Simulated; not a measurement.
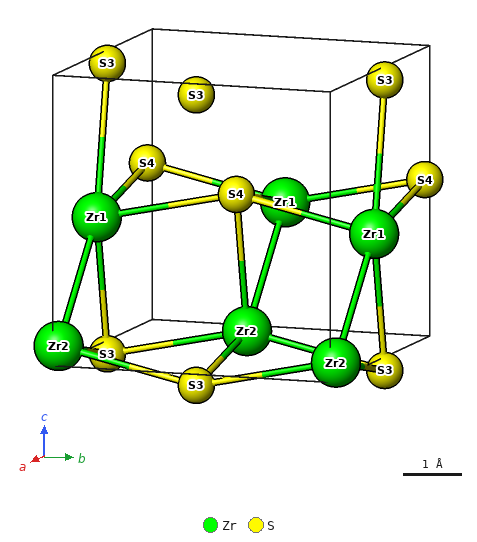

The structure as given in the input (ball-and-stick view of the cell 2 times as large as that of the calculation, set on its symmetry axes, seen slightly off an axis; atoms are numbered from 1 in the order of the input). An atom can appear more than once, as a periodic image.

**What a change does: single-point calculation on ZrS**

System: ZrS (C2/m, 4 atoms in the cell).
Method of run A: DFT LDA, scalar-relativistic, plane waves, PAW, PAW set soft_1, no spin polarisation.

The structure derives from an entry of the Crystallography Open Database. Text and figures count atoms from 1; the logs count them from 0 in places.

**The input, run A**
```yaml
crystal:
  lattice:
    - [0.0, -2.5671447269, -2.5671447269]
    - [0.0, 2.5671447269, -2.5671447269]
    - [5.1342894538, 0.0, 0.0]
  atoms:
    - { symbol: Zr, position: [0.5582748602, 0.4417251398, 0.4409850179] }
    - { symbol: Zr, position: [-0.0582748602, 0.0582748602, 0.0590149821] }
    - { symbol: S, position: [0.4512743432, 0.5487256568, -0.0464485549] }
    - { symbol: S, position: [0.0487256568, -0.0487256568, 0.5464485549] }
basis:
  ecutwfc: 420
kpoints:
  mp_grid: { grid: [12, 12, 10] }
hamiltonian:
  xc: lda
  pseudopotentials: { kind: paw, paw: { folder: soft_1 } }
scf:
  occupations: { method: gaussian, width: 0.15 }
output:
  forces: true
  stress: true
  eigenvalues: true
```

Launched with:
```bash
dft run input.yaml --threads 2 --pin off --max-ram 4096MiB --backend cpu --events-out ev --progress --plain --runs-dir out
```

Hardware: 2 threads of Arm Neoverse N1, 98 GiB of memory available, shared host.

**Output, shortened to warnings, some set-up lines, iterations and results (run A)**
```
Warning: [file] the record states the generating functional pbe (its physics header spells it `PBE`), which answers neither for hamiltonian.xc's functional nor for the lda family's — results may be inconsistent (PPs are generated against a specific XC)
Warning: [file] the record states the generating functional pbe (its physics header spells it `PBE`), which answers neither for hamiltonian.xc's functional nor for the lda family's — results may be inconsistent (PPs are generated against a specific XC)
Basis set: ecut = 420 eV, 1297 PW (Γ)
Symmetry: 4 space group operations
k-points: 398 of 1440
Initial density: superposition of atomic densities (chi_scale 0.1, normalization cell, long waves kept (reshape's long-wave potential 0.01 eV rms))
[...]
SCF iter   1: F=—  HF=-9902.180466 eV  |F-HF|=—  |Δ(HF+E_count)|=         —  Δρ=5.78e-2  dr2=7.07e0  ethr=3.10e-3  ⟨swp⟩=6.4  Hψ=45087  notcnv=0
SCF iter   2: F=—  HF=-9900.968444 eV  |F-HF|=—  |Δ(HF+E_count)|=    1.21e0  Δρ=2.81e-2  dr2=2.01e0  ethr=3.10e-3  ⟨swp⟩=3.1  Hψ=18012  notcnv=0
SCF iter   3: F=—  HF=-9900.479782 eV  |F-HF|=—  |Δ(HF+E_count)|=   4.89e-1  Δρ=6.93e-3  dr2=1.20e-1  ethr=3.10e-3  ⟨swp⟩=3.1  Hψ=15332  notcnv=0  defer=1
SCF iter   4: F=—  HF=-9900.448727 eV  |F-HF|=—  |Δ(HF+E_count)|=   3.11e-2  Δρ=1.83e-3  dr2=3.50e-3  ethr=3.32e-4  ⟨swp⟩=2.0  Hψ=14798  notcnv=0
SCF iter   5: F=—  HF=-9900.447702 eV  |F-HF|=—  |Δ(HF+E_count)|=   1.03e-3  Δρ=3.13e-4  dr2=1.23e-4  ethr=9.72e-6  ⟨swp⟩=2.1  Hψ=12349  notcnv=0
SCF iter   6: F=—  HF=-9900.447679 eV  |F-HF|=—  |Δ(HF+E_count)|=   2.28e-5  Δρ=6.25e-5  dr2=3.95e-6  ethr=3.42e-7  ⟨swp⟩=2.4  Hψ=14127  notcnv=0
SCF iter   7: F=—  HF=-9900.447678 eV  |F-HF|=—  |Δ(HF+E_count)|=   4.90e-7  Δρ=1.21e-5  dr2=1.44e-7  ethr=1.10e-8  ⟨swp⟩=2.8  Hψ=17953  notcnv=0
SCF iter   8: F=-9900.447678 eV  HF=-9900.447678 eV  |F-HF|=1.21e-9  |Δ(HF+E_count)|=   2.71e-8  Δρ=2.51e-6  dr2=4.28e-9  ethr=2.78e-10  ⟨swp⟩=8.4  Hψ=44788  notcnv=0
SCF 1 converged in 8 iterations: F = -9900.447678 eV  dr2 = 4.28e-9
SCF converged after 8 iterations
Free energy (F): -9900.447678 eV
Harris-Foulkes:  -9900.447678 eV  (|F-HF|=1.21e-9)
Internal energy: -9900.429148 eV  (E = F + TS)
E sigma→0 (E₀):  -9900.438413 eV
Entropy (-TS):   -0.018531 eV (-4.633 meV/atom)
Fermi energy:    14.895930 eV
--- Per-component energies (eV) ---
  E_band       = -111.569474
  E_kinetic    = 860.335475
  E_local      = -1326.582440  (includes V_loc(G=0)·N_el)
  E_nonlocal   = 228.976722
  E_hartree    = 441.024886
  E_xc         = -490.684134
  E_vxc        = -540.231554  (∫ρ·V_xc dr)
  E_paw        = -6872.302314  (= ΣΔE_a)
  E_vpaw       = -216.117362  (= ΣTr[D̂ρ^β])
  E_aug_tail   = -0.000047  (compensation charges beyond the density's cutoff)
  E_ewald      = -2742.244490
  E_core_change = 1.047196  (= ΣΔE_core)
  E_smearing   = -0.018531  (= −TS)
  E_closure    = -0.000000  (closes the sum)
  Σ components = -9900.447678   (vs F -9900.447678, Δ=0.00e0)
--- Forces (eV/Å), atoms counted from 1 ---
  atom   1  Zr     1.23311018     0.79226512     0.00000000
  atom   2  Zr    -1.23311018    -0.79226512     0.00000000
  atom   3  S      0.20237431    -0.47087398     0.00000000
  atom   4  S     -0.20237431     0.47087398     0.00000000
  max |Σ_I F_I| component: 5.55e-17 eV/Å
--- Stress (GPa, compression-positive) ---
        9.170348       1.149025       0.000000
        1.149024       1.489548       0.000000
        0.000000       0.000000      -6.581483
  P = ⅓ Tr σ = 1.3595 GPa (13.595 kbar)
```

The input of run B differs as follows (lines with − go, lines with + come):
```diff
-basis:
-  ecutwfc: 420
-  xc: lda
+  xc: pbesol
```

What does this change do to the results?

The total energies belong to different methods, so their difference says nothing on which is more stable or more accurate. The pressure goes from 1.36 to 4.35 GPa. The largest force goes from 1.466 to 1.513 eV/Å. The functional changes from LDA to PBEsol. The number of SCF iterations is the same.

**Output, shortened to warnings, some set-up lines, iterations and results (run B)**
```
Warning: [file] the record states the generating functional pbe (its physics header spells it `PBE`), which answers neither for hamiltonian.xc's functional nor for the pbesol family's — results may be inconsistent (PPs are generated against a specific XC)
Warning: [file] the record states the generating functional pbe (its physics header spells it `PBE`), which answers neither for hamiltonian.xc's functional nor for the pbesol family's — results may be inconsistent (PPs are generated against a specific XC)
Basis set: ecut = 420 eV, 1297 PW (Γ), exchange–correlation on 50×50×72 points (8 copies of the dense FFT grid, shifted against one another)
Symmetry: 4 space group operations
k-points: 398 of 1440
Initial density: superposition of atomic densities (chi_scale 0.1, normalization cell, long waves kept (reshape's long-wave potential 0.01 eV rms))
[...]
SCF iter   1: F=—  HF=-10035.002422 eV  |F-HF|=—  |Δ(HF+E_count)|=         —  Δρ=5.86e-2  dr2=7.10e0  ethr=3.10e-3  ⟨swp⟩=6.5  Hψ=44771  notcnv=0
SCF iter   2: F=—  HF=-10033.803481 eV  |F-HF|=—  |Δ(HF+E_count)|=    1.20e0  Δρ=2.87e-2  dr2=2.03e0  ethr=3.10e-3  ⟨swp⟩=3.1  Hψ=17957  notcnv=0
SCF iter   3: F=—  HF=-10033.320145 eV  |F-HF|=—  |Δ(HF+E_count)|=   4.83e-1  Δρ=6.90e-3  dr2=1.14e-1  ethr=3.10e-3  ⟨swp⟩=3.1  Hψ=15301  notcnv=0  defer=1
SCF iter   4: F=—  HF=-10033.292174 eV  |F-HF|=—  |Δ(HF+E_count)|=   2.80e-2  Δρ=1.80e-3  dr2=3.42e-3  ethr=3.16e-4  ⟨swp⟩=2.1  Hψ=14751  notcnv=0
SCF iter   5: F=—  HF=-10033.291390 eV  |F-HF|=—  |Δ(HF+E_count)|=   7.84e-4  Δρ=3.24e-4  dr2=1.27e-4  ethr=9.51e-6  ⟨swp⟩=2.1  Hψ=12451  notcnv=0
SCF iter   6: F=—  HF=-10033.291377 eV  |F-HF|=—  |Δ(HF+E_count)|=   1.34e-5  Δρ=6.37e-5  dr2=4.12e-6  ethr=3.54e-7  ⟨swp⟩=2.4  Hψ=14366  notcnv=0
SCF iter   7: F=—  HF=-10033.291369 eV  |F-HF|=—  |Δ(HF+E_count)|=   8.11e-6  Δρ=1.27e-5  dr2=1.42e-7  ethr=1.14e-8  ⟨swp⟩=2.8  Hψ=17415  notcnv=0
SCF iter   8: F=-10033.291369 eV  HF=-10033.291369 eV  |F-HF|=1.05e-9  |Δ(HF+E_count)|=   1.88e-8  Δρ=2.59e-6  dr2=4.64e-9  ethr=2.78e-10  ⟨swp⟩=8.2  Hψ=45446  notcnv=0
SCF 1 converged in 8 iterations: F = -10033.291369 eV  dr2 = 4.64e-9
SCF converged after 8 iterations
Free energy (F): -10033.291369 eV
Harris-Foulkes:  -10033.291369 eV  (|F-HF|=1.05e-9)
Internal energy: -10033.272970 eV  (E = F + TS)
E sigma→0 (E₀):  -10033.282170 eV
Entropy (-TS):   -0.018399 eV (-4.600 meV/atom)
Fermi energy:    15.045720 eV
--- Per-component energies (eV) ---
  E_band       = -106.968229
  E_kinetic    = 858.369076
  E_local      = -1316.482732  (includes V_loc(G=0)·N_el)
  E_nonlocal   = 222.188054
  E_hartree    = 439.559780
  E_xc         = -490.128056
  E_vxc        = -539.055398  (∫ρ·V_xc dr)
  E_paw        = -7004.989895  (= ΣΔE_a)
  E_vpaw       = -211.106937  (= ΣTr[D̂ρ^β])
  E_aug_tail   = -0.000048  (compensation charges beyond the density's cutoff)
  E_ewald      = -2742.244490
  E_core_change = 0.455341  (= ΣΔE_core)
  E_smearing   = -0.018399  (= −TS)
  E_closure    = 0.000000  (closes the sum)
  Σ components = -10033.291369   (vs F -10033.291369, Δ=0.00e0)
--- Forces (eV/Å), atoms counted from 1 ---
  atom   1  Zr     1.26551744     0.82993725     0.00000000
  atom   2  Zr    -1.26551744    -0.82993725     0.00000000
  atom   3  S      0.14142766    -0.44097586     0.00000000
  atom   4  S     -0.14142766     0.44097586     0.00000000
  max |Σ_I F_I| component: 5.55e-17 eV/Å
--- Stress (GPa, compression-positive) ---
       12.328298       1.376206       0.000000
        1.376206       4.455292       0.000000
        0.000000       0.000000      -3.742712
  P = ⅓ Tr σ = 4.3470 GPa (43.470 kbar)
```

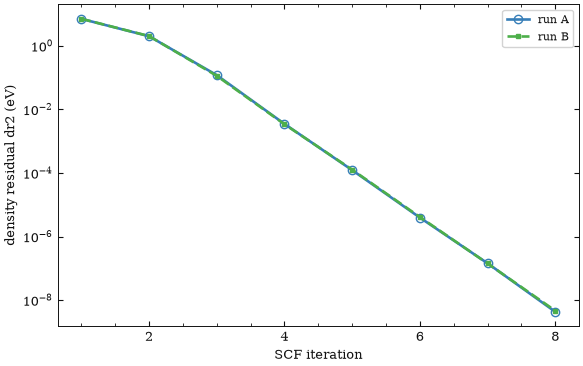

Convergence of the two runs: density residual dr2 against the SCF iteration. Run A takes 8 iterations in all, and run B takes 8.

**The two runs side by side**

| quantity | run A | run B |
| --- | --- | --- |
| outcome | converged | converged |
| free energy per atom (eV) | −2475.1119 | −2508.3228 |
| energy per atom, smearing taken to zero (eV) | −2475.1096 | −2508.3205 |
| gap on the mesh (eV) | 0.00 | 0.00 |
| pressure (GPa) | 1.36 | 4.35 |
| largest force (eV/Å) | 1.466 | 1.513 |
| SCF iterations | 8 | 8 |
| irreducible k-points | 398 | 398 |
| plane waves at Γ | 1297 | 1297 |
| wall time (shared host) | 34 s | 33 s |

For both runs: Warnings: the PAW datasets were made with another functional.
